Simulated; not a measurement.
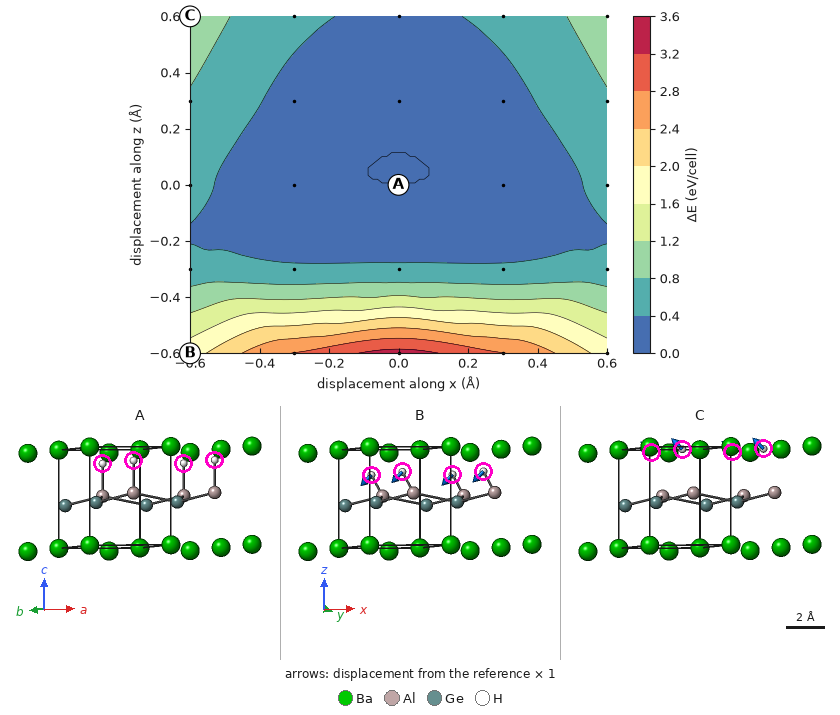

Energy scan for crystalline BaAlGeH (P3m1), in which the H atom (one in each cell of 4 atoms) is moved over the plane of the Cartesian directions x and z, all else fixed. The map is interpolated between the computed points (dots). The lettered frames are marked on it. The picture is a ball-and-stick view of the cell of the calculation, repeated 2 × 2 × 1 with one cell outlined, seen nearly along the normal of the scanned plane. The ringed atoms are those of the scanned coordinates. Blue arrows: displacements from the reference.

Theory: DFT PBEsol, scalar-relativistic, plane waves, PAW. Settings: plane-wave cutoff 420 eV; k-point mesh 6 × 6 × 6; occupations gaussian; smearing width 0.05 eV; no spin polarisation. Energies (free energies at the smearing named) are counted from the cell as listed in its source, which wasn't relaxed.

Q: Describe the energy landscape.

A: In pairs of (displacement along x (Å); displacement along z (Å)): the lowest computed point lies at (0.00, 0.00) (0.00 eV/cell), the highest at (0.00, −0.60) (3.34 eV/cell). The frames lie at A (0.00, 0.00): 0.00 eV/cell, B (−0.60, −0.60): 1.84 eV/cell, C (−0.60, 0.60): 1.02 eV/cell.

Cost: 15 of the runs behind this (PBEsol single point; inputs of 4 atoms) took 7.6 to 30 s of wall time each (median 24 s), on one thread of Arm Neoverse V1. Launch command: `dft run input.yaml --threads 1 --pin off --max-ram 2560MiB --backend cpu --events-out ev --progress --plain --runs-dir out`. The hosts were shared, and the program was a development build.
